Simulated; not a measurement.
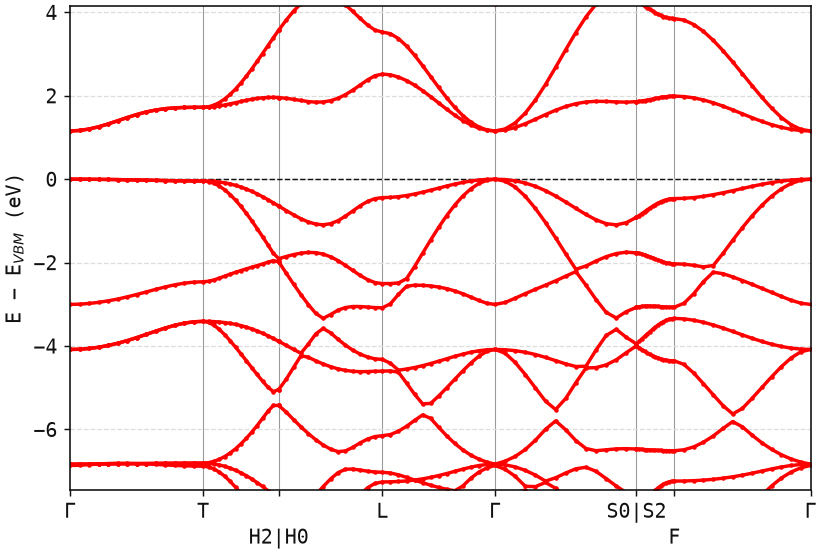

Band structure. Energies are counted from the top of the valence band.

> Which system does the plot belong to?
A. InP, space group F-43m, 2 atoms in the cell; HSE06
B. C₃N₄, space group R3m (No. 160), 7 atoms in the cell; LDA
C. MoSeS, space group P3m1 (No. 156), 6 atoms in the cell; PBE+D3(BJ)

B. A semiconductor. The gap along this path is 1.16 eV and direct: both edges lie at Γ. Two bands meet at the valence-band top at Γ: it is doubly degenerate (spin aside). The top valence band spans 1.1 eV and the lowest conduction band 1.4 eV. A rhombohedral lattice: the path Γ–T–H2|H0–L–Γ–S0|S2–F–Γ runs through the special points of its Brillouin zone.

Method: DFT LDA, scalar-relativistic, plane waves, PAW, no spin polarisation, 6×6×6 k mesh, 420 eV cutoff.

The atoms aren't at rest in this cell (largest force 0.6 eV/Å), so the relaxed material can differ. The cell is at −8 GPa in this functional.

Timing: 3 timed runs behind this (inputs of 2 to 7 atoms) took 56 s to 2.4 min of wall time each, on 2 threads of Arm Neoverse V1 or Arm Neoverse V2. The hosts were shared, so the times are rough. The program was a development build.
